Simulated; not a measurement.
System: wurtzite MgTe, space group P6_3mc, 4 atoms in the cell. The cell is scaled at fixed shape and fractional positions. At 33.00 Å³/atom, a = 4.540 Å, c = 7.395 Å (hexagonal axes). Computed with an electronic-structure code: PBEsol, built-in PAW set, no spin polarisation, no spin-orbit coupling, 9×9×5 k mesh, 420 eV cutoff, Fermi-Dirac smearing of 0.03 eV.

At 0.4 GPa the lowest conduction level lies 2.42 eV (Γ) above the valence top at Γ.

**How does this level move from −1.5 GPa to 3.1 GPa?**

Γ rises by 0.54 eV. A straight line through the points has a slope of +115 at Γ (meV per GPa).

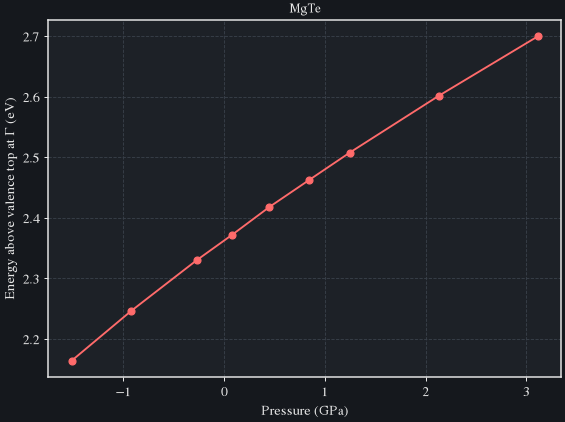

Lowest conduction level at Γ, counted from the valence-band top at Γ.

| pressure | Γ (eV) | volume (Å³/atom) |
| --- | --- | --- |
| −1.5 GPa | 2.16 | 34.98 |
| −0.9 GPa | 2.25 | 34.32 |
| −0.3 GPa | 2.33 | 33.66 |
| 0.1 GPa | 2.37 | 33.33 |
| 0.4 GPa | 2.42 | 33.00 |
| 0.8 GPa | 2.46 | 32.67 |
| 1.2 GPa | 2.51 | 32.34 |
| 2.1 GPa | 2.60 | 31.68 |
| 3.1 GPa | 2.70 | 31.02 |

The PAW data sets were made with another functional. Spin-orbit coupling is left out, which matters for Te. LDA, GGA and most meta-GGA functionals understate gaps.

Cost: 9 timed runs behind this (inputs of 4 atoms) needed 6.2 to 63 s of wall time each (median 13 s), on one thread of Arm Neoverse V2 or Intel Xeon 6975P-C (Granite Rapids). Launch command: `dft run input.yaml --threads 1 --pin off --max-ram 6144MiB --backend cpu --events-out ev --progress --plain --runs-dir out`. The hosts were shared, so the times are rough. The program was a development build.
